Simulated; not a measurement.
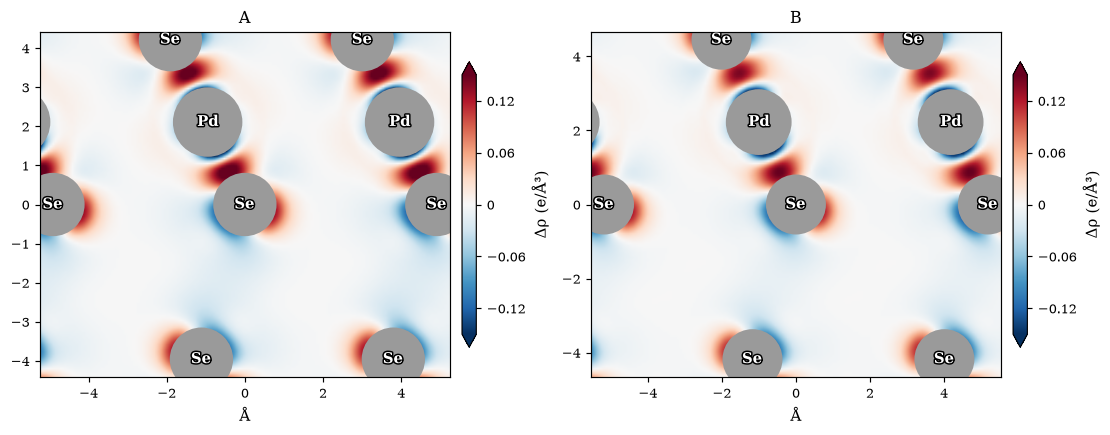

PdSe$_{6}$Br$_{2}$: deformation density on the (011) plane of the conventional cell at two volumes, with the same fractional coordinates and one colour scale. Grey discs cover the cores.

Space group P-1; not relaxed (largest force 0.4 eV/Å). The cell comes from a database of computed structures, not from a measurement.

Level of theory: DFT r2SCAN, scalar-relativistic, plane waves, PAW.

Q: How do the two volumes compare, and how does the bonding charge respond?

A: B is the larger cell: A has 85 % of the volume of B.
- From B to A, Pd–Se goes from 2.44 to 2.31 Å, and Δρ at its midpoint from +0.1 to +0.11 e/Å³.
- The pressure is −1.5 GPa in B and 8.1 GPa in A.
- Bader charges in B: Pd +0.36, Se +0.04 to +0.12 and Br −0.42 e; in A: Pd +0.30, Se +0.04 to +0.13 and Br −0.40 e.
- The rearranged charge is 0.24 e an atom in B and 0.24 e in A.
- The scaled cell isn't relaxed: forces reach 2.0 eV/Å.

Of two timed runs behind this (inputs of 9 atoms), the shorter took 77 s of wall time and the longer 81 s, on 2 threads of AMD EPYC 9R45 (Zen 5). The hosts were shared, so the times are rough. The program was a development build.
